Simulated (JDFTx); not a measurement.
## CsCaF3: geometry relaxation (part 1 of 2)

The run: geometry relaxation of CsCaF3 (Pm-3m, 5 atoms in the cell). Method and program: Kohn-Sham DFT of a periodic cell, r2SCAN, SG15-PBE-1.2, no spin polarisation (JDFTx 1.7.0 (patched build)).

The structure derives from a Materials Project entry.

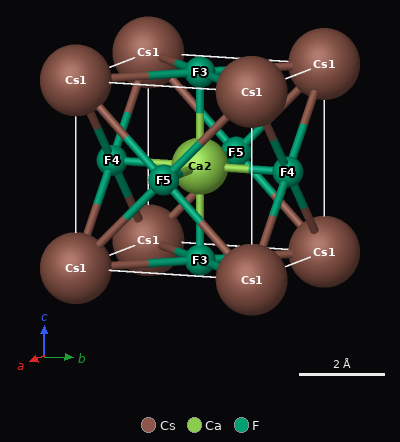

The structure as given in the input (ball-and-stick view of the cell of the calculation, seen slightly off an axis; atoms are numbered from 1 in the order of the input).

### Key numbers

- outcome: converged
- space group (tolerance 0.01 Å): Pm-3m (221)
- electrons treated: 40
- free energy: −3516.7000 eV
- gap on the k-point mesh: 8.03 eV
- pressure: 0.00 GPa
- final volume: 91.89 Å³
- largest force (length of the vector) at the end: under 0.001 eV/Å
- final cell: a = 4.513 Å, b = 4.513 Å, c = 4.513 Å, α = 90.00°, β = 90.00°, γ = 90.00°
- hardware: 2 threads of Arm Neoverse V2, 24 GiB of memory available, shared host

### Remarks

Points of doubt noted for this run: coarse mesh; metagga forces on grid.

### Input file
```
lattice \
    4.5205310300     0.0000000000     0.0000000000 \
    0.0000000000     4.5205310300     0.0000000000 \
    0.0000000000     0.0000000000     4.5205310300
latt-scale 1.889726124626 1.889726124626 1.889726124626
coords-type Lattice
ion Cs     0.0000000000     0.0000000000     0.0000000000 1
ion Ca     0.5000000000     0.5000000000     0.5000000000 1
ion F      0.5000000000     0.5000000000     0.0000000000 1
ion F      0.5000000000     0.0000000000     0.5000000000 1
ion F      0.0000000000     0.5000000000     0.5000000000 1

ion-species pseudo/Cs.upf
ion-species pseudo/Ca.upf
ion-species pseudo/F.upf
elec-cutoff 50 400
elec-ex-corr mgga-x-r2scan mgga-c-r2scan
kpoint-folding 3 3 3
elec-smearing Fermi 0.0018374661
elec-n-bands 27
electronic-SCF nIterations 100 energyDiffThreshold 1e-09
electronic-minimize nIterations 30 energyDiffThreshold 1e-7
forces-output-coords Cartesian
lattice-minimize nIterations 40 energyDiffThreshold 1e-6

dump-name run.$VAR
dump End Ecomponents EigStats BandEigs Kpoints Forces Stress
```

Command:
```bash
jdftx -c 2 -i CsCaF3.in -o CsCaF3.out
```

### Log
```
*************** JDFTx 1.7.0 (patched build) ***************

Input parsed successfully to the following command list (including defaults):
[... the input with its defaults ...]

---------- Setting up symmetries ----------

Found 48 point-group symmetries of the bravais lattice
Found 48 space-group symmetries with basis
Applied RMS atom displacement 0 bohrs to make symmetries exact.

---------- Initializing the Grid ----------
R =
[      8.54257            0            0  ]
[            0      8.54257            0  ]
[            0            0      8.54257  ]
unit cell volume = 623.397
G =
[   0.735515          0          0  ]
[          0   0.735515          0  ]
[          0          0   0.735515  ]
Minimum fftbox size, Smin = [  80  80  80  ]
Chosen fftbox size, S = [  80  80  80  ]

---------- Initializing tighter grid for wavefunction operations ----------
R =
[      8.54257            0            0  ]
[            0      8.54257            0  ]
[            0            0      8.54257  ]
unit cell volume = 623.397
G =
[   0.735515          0          0  ]
[          0   0.735515          0  ]
[          0          0   0.735515  ]
Minimum fftbox size, Smin = [  56  56  56  ]
Chosen fftbox size, S = [  56  56  56  ]

---------- Exchange Correlation functional ----------
Initialized LibXC exchange functional 'Re-regularized SCAN exchange by Furness et al'
Initialized LibXC correlation functional 'Re-regularized SCAN correlation by Furness et al'

---------- Setting up pseudopotentials ----------
Width of ionic core gaussian charges (only for fluid interactions / plotting) set to 0

Reading pseudopotential file 'pseudo/Cs.upf':
  'Cs' pseudopotential, 'PBE' functional
  Generated using ONCVPSP code by D. R. Hamann
  9 valence electrons, 0 orbitals, 6 projectors, 602 radial grid points, with lMax = 2
  Core radius for overlap checks: 2.06 bohrs.

Reading pseudopotential file 'pseudo/Ca.upf':
  'Ca' pseudopotential, 'PBE' functional
  Generated using ONCVPSP code by D. R. Hamann
  10 valence electrons, 0 orbitals, 6 projectors, 602 radial grid points, with lMax = 2
  Core radius for overlap checks: 2.06 bohrs.

Reading pseudopotential file 'pseudo/F.upf':
  'F' pseudopotential, 'PBE' functional
  Generated using ONCVPSP code by D. R. Hamann
  7 valence electrons, 0 orbitals, 4 projectors, 602 radial grid points, with lMax = 1
  Core radius for overlap checks: 1.46 bohrs.

Initialized 3 species with 5 total atoms.

Folded 1 k-points by 3x3x3 to 27 k-points.

---------- Setting up k-points, bands, fillings ----------
Reduced to 4 k-points under symmetry.
Computing the number of bands and number of electrons
Calculating initial fillings.
nElectrons:  40.000000   nBands: 27   nStates: 4

----- Setting up reduced wavefunction bases (one per k-point) -----
average nbasis = 10520.630 , ideal nbasis = 10527.227

---------- Setting up ewald sum ----------
Optimum gaussian width for ewald sums = 2.606174 bohr.
Real space sum over 729 unit cells with max indices [  4  4  4  ]
Reciprocal space sum over 2197 terms with max indices [  6  6  6  ]

---------- Allocating electronic variables ----------
Initializing wave functions:  (No orbitals for LCAO)  bandwidth-limited random numbers

--------- Lattice Minimization ---------

Setting the auxilliary hamiltonian equal to the subspace hamiltonian.

-------- Electronic minimization -----------
Will mix electronic and kinetic density at each iteration.
	FillingsUpdate:  mu: +0.936275950  nElectrons: 40.000000
	FillingsUpdate:  mu: -0.175021868  nElectrons: 40.000000
SCF: Cycle:  0   F: -103.752560822093656   dF: -2.949e+01   |Residual|: 6.824e+00   |deigs|: 1.547e+00
	FillingsUpdate:  mu: -0.331687052  nElectrons: 40.000000
SCF: Cycle:  1   F: -111.807603638083350   dF: -8.055e+00   |Residual|: 1.346e+01   |deigs|: 3.980e-01
	FillingsUpdate:  mu: -0.838050954  nElectrons: 40.000000
SCF: Cycle:  2   F: -87.408404078171529   dF: +2.440e+01   |Residual|: 3.304e+01   |deigs|: 7.392e-01
	FillingsUpdate:  mu: -0.652373898  nElectrons: 40.000000
SCF: Cycle:  3   F: -92.592850284560200   dF: -5.184e+00   |Residual|: 2.690e+01   |deigs|: 6.227e-01
	FillingsUpdate:  mu: -0.693507776  nElectrons: 40.000000
SCF: Cycle:  4   F: -92.065264631163018   dF: +5.276e-01   |Residual|: 2.681e+01   |deigs|: 2.012e-02
	FillingsUpdate:  mu: -0.382827019  nElectrons: 40.000000
SCF: Cycle:  5   F: -105.503040185317730   dF: -1.344e+01   |Residual|: 2.391e+01   |deigs|: 2.765e-01
	FillingsUpdate:  mu: -0.100000000  nElectrons: 40.000000
SCF: Cycle:  6   F: -106.913985231001945   dF: -1.411e+00   |Residual|: 2.029e+01   |deigs|: 2.794e-01
	FillingsUpdate:  mu: +0.372066699  nElectrons: 40.000000
SCF: Cycle:  7   F: -128.260821041497906   dF: -2.135e+01   |Residual|: 8.700e+00   |deigs|: 1.020e+00
	FillingsUpdate:  mu: +0.420038591  nElectrons: 40.000000
SCF: Cycle:  8   F: -121.972269790620516   dF: +6.289e+00   |Residual|: 7.292e+00   |deigs|: 1.106e-01
	FillingsUpdate:  mu: +0.314891132  nElectrons: 40.000000
SCF: Cycle:  9   F: -122.961691871484902   dF: -9.894e-01   |Residual|: 6.208e+00   |deigs|: 1.763e-01
	FillingsUpdate:  mu: +0.297998667  nElectrons: 40.000000
SCF: Cycle: 10   F: -127.790488405071358   dF: -4.829e+00   |Residual|: 6.029e+00   |deigs|: 9.525e-02
	FillingsUpdate:  mu: +0.244192461  nElectrons: 40.000000
SCF: Cycle: 11   F: -128.506590310550735   dF: -7.161e-01   |Residual|: 7.118e+00   |deigs|: 7.664e-02
	FillingsUpdate:  mu: -1.456480233  nElectrons: 40.000000
SCF: Cycle: 12   F: +282.069279584259561   dF: +4.106e+02   |Residual|: 6.286e+01   |deigs|: 1.169e+02
	FillingsUpdate:  mu: +0.842554537  nElectrons: 40.000000
SCF: Cycle: 13   F: -98.862582801167420   dF: -3.809e+02   |Residual|: 6.855e+00   |deigs|: 1.170e+02
	FillingsUpdate:  mu: +0.396845300  nElectrons: 40.000000
SCF: Cycle: 14   F: -124.195273776528651   dF: -2.533e+01   |Residual|: 4.158e+00   |deigs|: 5.149e-01
	FillingsUpdate:  mu: +0.359069296  nElectrons: 40.000000
SCF: Cycle: 15   F: -128.218562079193674   dF: -4.023e+00   |Residual|: 4.456e+00   |deigs|: 1.596e-01
	FillingsUpdate:  mu: +0.246029078  nElectrons: 40.000000
SCF: Cycle: 16   F: -127.702263867737670   dF: +5.163e-01   |Residual|: 8.785e+00   |deigs|: 1.921e-01
	FillingsUpdate:  mu: +0.448008184  nElectrons: 40.000000
SCF: Cycle: 17   F: -114.332133792026553   dF: +1.337e+01   |Residual|: 6.014e+00   |deigs|: 5.370e-01
	FillingsUpdate:  mu: +0.348101840  nElectrons: 40.000000
SCF: Cycle: 18   F: -128.083060242534373   dF: -1.375e+01   |Residual|: 2.572e+00   |deigs|: 1.080e-01
	FillingsUpdate:  mu: +0.116065514  nElectrons: 40.000000
SCF: Cycle: 19   F: -112.309607647401862   dF: +1.577e+01   |Residual|: 5.938e+00   |deigs|: 2.816e-01
	FillingsUpdate:  mu: +0.120643295  nElectrons: 40.000000
SCF: Cycle: 20   F: -128.180269264582307   dF: -1.587e+01   |Residual|: 4.423e+00   |deigs|: 1.925e-01
	FillingsUpdate:  mu: +0.219633848  nElectrons: 40.000000
SCF: Cycle: 21   F: -129.107902622946142   dF: -9.276e-01   |Residual|: 3.360e+00   |deigs|: 7.773e-02
	FillingsUpdate:  mu: +0.228671830  nElectrons: 40.000000
SCF: Cycle: 22   F: -129.125213451421359   dF: -1.731e-02   |Residual|: 1.929e+00   |deigs|: 3.717e-02
	FillingsUpdate:  mu: -0.000296631  nElectrons: 40.000000
SCF: Cycle: 23   F: -37.165934043557264   dF: +9.196e+01   |Residual|: 1.834e+01   |deigs|: 2.102e+00
	FillingsUpdate:  mu: +0.272723152  nElectrons: 40.000000
SCF: Cycle: 24   F: -129.017005437576302   dF: -9.185e+01   |Residual|: 1.065e+00   |deigs|: 2.087e+00
	FillingsUpdate:  mu: +0.124203387  nElectrons: 40.000000
SCF: Cycle: 25   F: -129.196902343860700   dF: -1.799e-01   |Residual|: 9.371e-01   |deigs|: 1.012e-01
	FillingsUpdate:  mu: +0.128584818  nElectrons: 40.000000
SCF: Cycle: 26   F: -129.215370319245295   dF: -1.847e-02   |Residual|: 6.767e-01   |deigs|: 2.585e-02
	FillingsUpdate:  mu: +0.139409917  nElectrons: 40.000000
SCF: Cycle: 27   F: -129.225004824465543   dF: -9.635e-03   |Residual|: 2.652e-01   |deigs|: 1.722e-02
	FillingsUpdate:  mu: +0.142608123  nElectrons: 40.000000
SCF: Cycle: 28   F: -129.234937328054627   dF: -9.933e-03   |Residual|: 1.114e-01   |deigs|: 1.497e-02
	FillingsUpdate:  mu: +0.137913841  nElectrons: 40.000000
SCF: Cycle: 29   F: -129.236113800821585   dF: -1.176e-03   |Residual|: 4.670e-02   |deigs|: 6.422e-03
	FillingsUpdate:  mu: +0.133690819  nElectrons: 40.000000
SCF: Cycle: 30   F: -129.235930205891947   dF: +1.836e-04   |Residual|: 1.611e-01   |deigs|: 3.876e-03
	FillingsUpdate:  mu: +0.139735725  nElectrons: 40.000000
SCF: Cycle: 31   F: -129.236081011393452   dF: -1.508e-04   |Residual|: 1.347e-01   |deigs|: 4.810e-03
	FillingsUpdate:  mu: +0.136940500  nElectrons: 40.000000
SCF: Cycle: 32   F: -129.236287608941439   dF: -2.066e-04   |Residual|: 4.980e-02   |deigs|: 2.350e-03
	FillingsUpdate:  mu: +0.136072452  nElectrons: 40.000000
SCF: Cycle: 33   F: -129.236316498406495   dF: -2.889e-05   |Residual|: 1.266e-02   |deigs|: 1.445e-03
	FillingsUpdate:  mu: +0.135305147  nElectrons: 40.000000
SCF: Cycle: 34   F: -129.236287811782574   dF: +2.869e-05   |Residual|: 5.247e-02   |deigs|: 9.972e-04
	FillingsUpdate:  mu: +0.136632018  nElectrons: 40.000000
SCF: Cycle: 35   F: -129.236321425176413   dF: -3.361e-05   |Residual|: 3.077e-03   |deigs|: 1.286e-03
	FillingsUpdate:  mu: +0.136595363  nElectrons: 40.000000
SCF: Cycle: 36   F: -129.236323025479663   dF: -1.600e-06   |Residual|: 3.751e-03   |deigs|: 8.965e-04
	FillingsUpdate:  mu: +0.136519313  nElectrons: 40.000000
SCF: Cycle: 37   F: -129.236323575620730   dF: -5.501e-07   |Residual|: 1.400e-03   |deigs|: 7.975e-04
	FillingsUpdate:  mu: +0.136469997  nElectrons: 40.000000
SCF: Cycle: 38   F: -129.236323845760296   dF: -2.701e-07   |Residual|: 1.988e-04   |deigs|: 1.283e-03
	FillingsUpdate:  mu: +0.136451863  nElectrons: 40.000000
SCF: Cycle: 39   F: -129.236323922444228   dF: -7.668e-08   |Residual|: 4.912e-04   |deigs|: 5.219e-04
	FillingsUpdate:  mu: +0.136458742  nElectrons: 40.000000
SCF: Cycle: 40   F: -129.236324001377341   dF: -7.893e-08   |Residual|: 9.703e-05   |deigs|: 6.434e-04
	FillingsUpdate:  mu: +0.136453597  nElectrons: 40.000000
SCF: Cycle: 41   F: -129.236324021026547   dF: -1.965e-08   |Residual|: 5.663e-05   |deigs|: 2.175e-04
	FillingsUpdate:  mu: +0.136447365  nElectrons: 40.000000
SCF: Cycle: 42   F: -129.236324042085243   dF: -2.106e-08   |Residual|: 1.268e-04   |deigs|: 1.557e-04
	FillingsUpdate:  mu: +0.136448100  nElectrons: 40.000000
SCF: Cycle: 43   F: -129.236324049694360   dF: -7.609e-09   |Residual|: 5.889e-05   |deigs|: 8.512e-05
	FillingsUpdate:  mu: +0.136449709  nElectrons: 40.000000
SCF: Cycle: 44   F: -129.236324054929014   dF: -5.235e-09   |Residual|: 1.847e-05   |deigs|: 1.960e-04
	FillingsUpdate:  mu: +0.136448153  nElectrons: 40.000000
SCF: Cycle: 45   F: -129.236324056845774   dF: -1.917e-09   |Residual|: 7.873e-06   |deigs|: 6.204e-05
	FillingsUpdate:  mu: +0.136448410  nElectrons: 40.000000
SCF: Cycle: 46   F: -129.236324058213057   dF: -1.367e-09   |Residual|: 1.276e-05   |deigs|: 3.643e-05
	FillingsUpdate:  mu: +0.136448035  nElectrons: 40.000000
SCF: Cycle: 47   F: -129.236324058725131   dF: -5.121e-10   |Residual|: 8.901e-06   |deigs|: 2.104e-05
	FillingsUpdate:  mu: +0.136447836  nElectrons: 40.000000
SCF: Cycle: 48   F: -129.236324059078584   dF: -3.535e-10   |Residual|: 5.751e-06   |deigs|: 3.172e-05
SCF: Converged (|Delta E|<1.000000e-09 for 2 iters).

Setting wave functions to eigenvectors of Hamiltonian
# Lattice vectors:
R =
[      8.54257            0            0  ]
[            0      8.54257            0  ]
[            0            0      8.54257  ]
unit cell volume = 623.397

# Strain tensor in Cartesian coordinates:
[            0            0            0  ]
[            0            0            0  ]
[            0            0            0  ]

# Stress tensor in Cartesian coordinates [Eh/a0^3]:
[  9.72999e-06            0            0  ]
[            0  9.72999e-06            0  ]
[            0            0  9.72999e-06  ]

# Ionic positions in lattice coordinates:
ion Cs   0.000000000000000   0.000000000000000   0.000000000000000 1
ion Ca   0.500000000000000   0.500000000000000   0.500000000000000 1
ion F   0.500000000000000   0.500000000000000   0.000000000000000 1
ion F   0.500000000000000   0.000000000000000   0.500000000000000 1
ion F   0.000000000000000   0.500000000000000   0.500000000000000 1

# Forces in Cartesian coordinates:
force Cs  -0.000000000000000   0.000000000000000  -0.000000000000000 1
force Ca   0.000000000000000   0.000000000000000  -0.000000000000000 1
force F   0.000000000000000  -0.000000000000000  -0.000000000000000 1
force F  -0.000000000000000   0.000000000000000   0.000000000000000 1
force F   0.000000000000000  -0.000000000000000  -0.000000000000000 1

# Energy components:
   Eewald =      -88.1894361963211963
       EH =       38.6626813758968950
     Eloc =     -113.5546544245099625
      Enl =       -9.6888196264584465
      Exc =      -22.5532531149937832
       KE =       66.0871579273078993
-------------------------------------
     Etot =     -129.2363240590785836
       TS =        0.0000000000000013
-------------------------------------
        F =     -129.2363240590785836

LatticeMinimize: Iter:   0  F: -129.236324059078584  |grad|_K:  1.230e-03

-------- Electronic minimization -----------
Will mix electronic and kinetic density at each iteration.
	FillingsUpdate:  mu: +0.136447836  nElectrons: 40.000000
	FillingsUpdate:  mu: +0.136707022  nElectrons: 40.000000
SCF: Cycle:  0   F: -129.236324693946528   dF: -3.323e-07   |Residual|: 6.510e-03   |deigs|: 1.549e-05
	FillingsUpdate:  mu: +0.136521810  nElectrons: 40.000000
SCF: Cycle:  1   F: -129.236325465381753   dF: -7.714e-07   |Residual|: 1.666e-03   |deigs|: 1.302e-04
	FillingsUpdate:  mu: +0.136502798  nElectrons: 40.000000
SCF: Cycle:  2   F: -129.236325517981868   dF: -5.260e-08   |Residual|: 3.309e-04   |deigs|: 3.289e-05
	FillingsUpdate:  mu: +0.136526962  nElectrons: 40.000000
SCF: Cycle:  3   F: -129.236325533015986   dF: -1.503e-08   |Residual|: 1.315e-04   |deigs|: 1.990e-05
	FillingsUpdate:  mu: +0.136532134  nElectrons: 40.000000
SCF: Cycle:  4   F: -129.236325534798084   dF: -1.782e-09   |Residual|: 7.717e-05   |deigs|: 6.167e-06
	FillingsUpdate:  mu: +0.136528179  nElectrons: 40.000000
SCF: Cycle:  5   F: -129.236325535211961   dF: -4.139e-10   |Residual|: 3.970e-05   |deigs|: 4.241e-06
	FillingsUpdate:  mu: +0.136530389  nElectrons: 40.000000
SCF: Cycle:  6   F: -129.236325535367314   dF: -1.554e-10   |Residual|: 9.512e-06   |deigs|: 3.936e-06
SCF: Converged (|Delta E|<1.000000e-09 for 2 iters).

Setting wave functions to eigenvectors of Hamiltonian
LatticeMinimize: 	Wolfe criterion not satisfied: alpha: 1  (E-E0)/|gdotd0|: -0.976051  gdotd/gdotd0: 0.948194 (taking cubic step)

-------- Electronic minimization -----------
Will mix electronic and kinetic density at each iteration.
	FillingsUpdate:  mu: +0.136530389  nElectrons: 40.000000
	FillingsUpdate:  mu: +0.137047608  nElectrons: 40.000000
SCF: Cycle:  0   F: -129.236324911188603   dF: -1.329e-06   |Residual|: 1.301e-02   |deigs|: 3.610e-06
	FillingsUpdate:  mu: +0.136677428  nElectrons: 40.000000
SCF: Cycle:  1   F: -129.236327993419764   dF: -3.082e-06   |Residual|: 3.304e-03   |deigs|: 2.592e-04
	FillingsUpdate:  mu: +0.136641608  nElectrons: 40.000000
[... 4 further cycles ...]
SCF: Cycle:  6   F: -129.236328272476214   dF: -5.967e-10   |Residual|: 1.332e-05   |deigs|: 3.644e-06
	FillingsUpdate:  mu: +0.136693836  nElectrons: 40.000000
SCF: Cycle:  7   F: -129.236328272722176   dF: -2.460e-10   |Residual|: 5.919e-06   |deigs|: 2.919e-06
SCF: Converged (|Delta E|<1.000000e-09 for 2 iters).

Setting wave functions to eigenvectors of Hamiltonian
# Lattice vectors:
R =
[      8.54044            0            0  ]
[            0      8.54044            0  ]
[            0            0      8.54044  ]
unit cell volume = 622.931

# Strain tensor in Cartesian coordinates:
[ -0.000249343            0            0  ]
[            0 -0.000249343            0  ]
[            0            0 -0.000249343  ]

# Stress tensor in Cartesian coordinates [Eh/a0^3]:
[  8.34184e-06            0            0  ]
[            0  8.34184e-06            0  ]
[            0            0  8.34184e-06  ]
```
